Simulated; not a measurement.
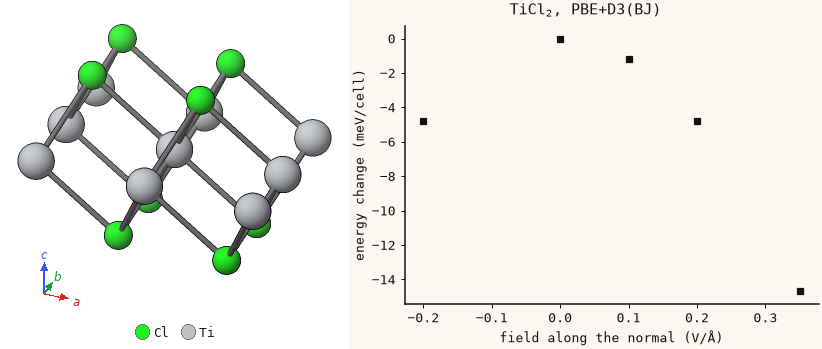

How it was computed, with an electronic-structure code: a free-standing sheet in an external electric field along +c, atoms held, the sheet is isolated along c, plane waves with PAW datasets, Γ-centred k mesh. Level: PBE with D3(BJ), no spin polarisation.

- wave cutoff: 420 eV
- k mesh: 15×15×1
- occupations: Gaussian
- smearing width: 0.1 eV
- cell kind: slab
- boundary: isolated

Structure:
```yaml
crystal:
  lattice:
    - [3.24080, 0.00000, 0.00000]
    - [-1.62040, 2.80661, 0.00000]
    - [0.00000, 0.00000, 32.39211]
  atoms:
    - { symbol: Cl, position: [0.66667, 0.33333, 0.45038] }
    - { symbol: Ti, position: [0.00000, 0.00000, 0.50000] }
    - { symbol: Cl, position: [0.33333, 0.66667, 0.54962] }
```

**Figure.** Energy change against field along the normal for TiCl₂ (a slab or sheet, periodic in two directions). The slab (repeated in the plane, vacuum cut away) is drawn beside the plot.

A parabola through the points at small field, E = −pF − αF²/2, gives a polarisability α of 0.24 e·Å²/V per cell and a dipole p of 0.000 e·Å, zero within the fit. Among the computed points the energy change is highest at 0.00 V/Å and falls on both sides, to −4.80 meV/cell at −0.20 V/Å and −14.69 meV/cell at 0.35 V/Å, as the field polarises the system.

Time and hardware: 4 timed runs behind this (PBE+D3(BJ) single point; inputs of 3 atoms) took 16 to 17 s of wall time each, on 2 threads (processor not recorded). The program was a development build.
